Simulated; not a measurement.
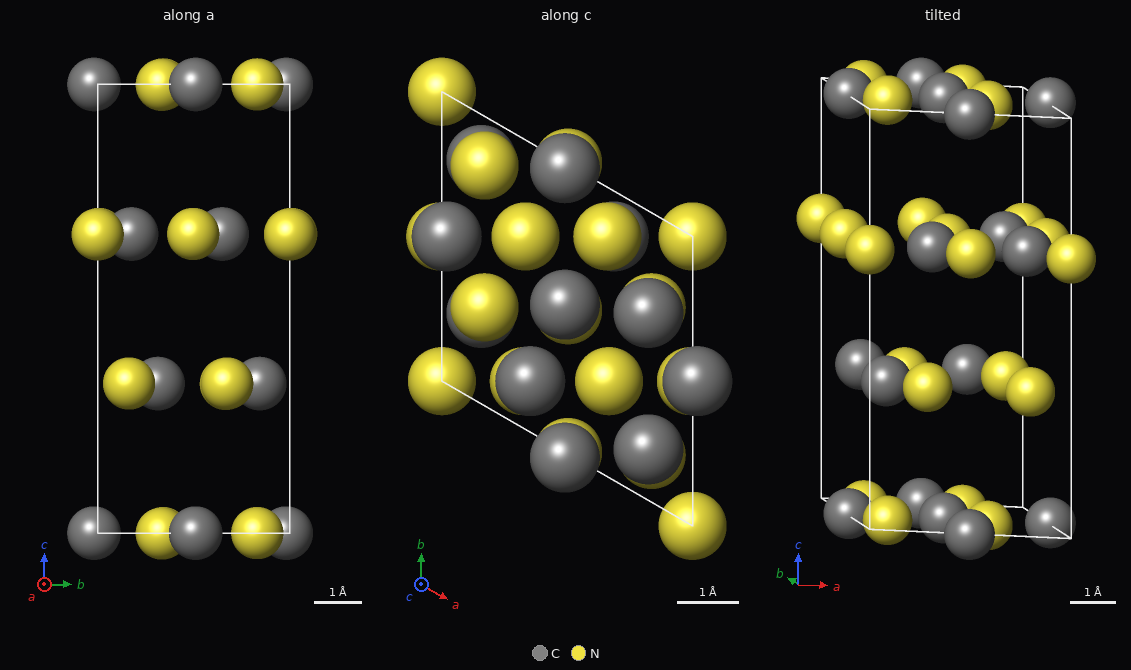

Spheres-only drawing of the structure, looking along the a axis, along the c axis and slightly off an axis. The conventional unit cell is outlined; an atom on or near a face, edge or corner is repeated at each equivalent position.

### Read off the composition.

C₃N₄. The cell holds 9 C, 12 N, counting shared atoms by their share.

### Give the crystal system and centring.

Rhombohedral (trigonal R) lattice; the crystal system is trigonal.

The initial geometry was a structure listed in the Materials Project. Earlier steps of the study may have refined or changed the cell and positions. The program was used for an electronic-structure calculation on it.

At this level of theory the cell isn't at rest (stretched, at -8 GPa), so its distances can differ from those at equilibrium, the more so the softer the solid.

Cost: the LDA single point behind this (7 atoms in its input) took 56 s (wall time) on 2 threads of Arm Neoverse V1, with a peak memory of 0.37 GiB. The host was shared with other jobs. The program was a development build.
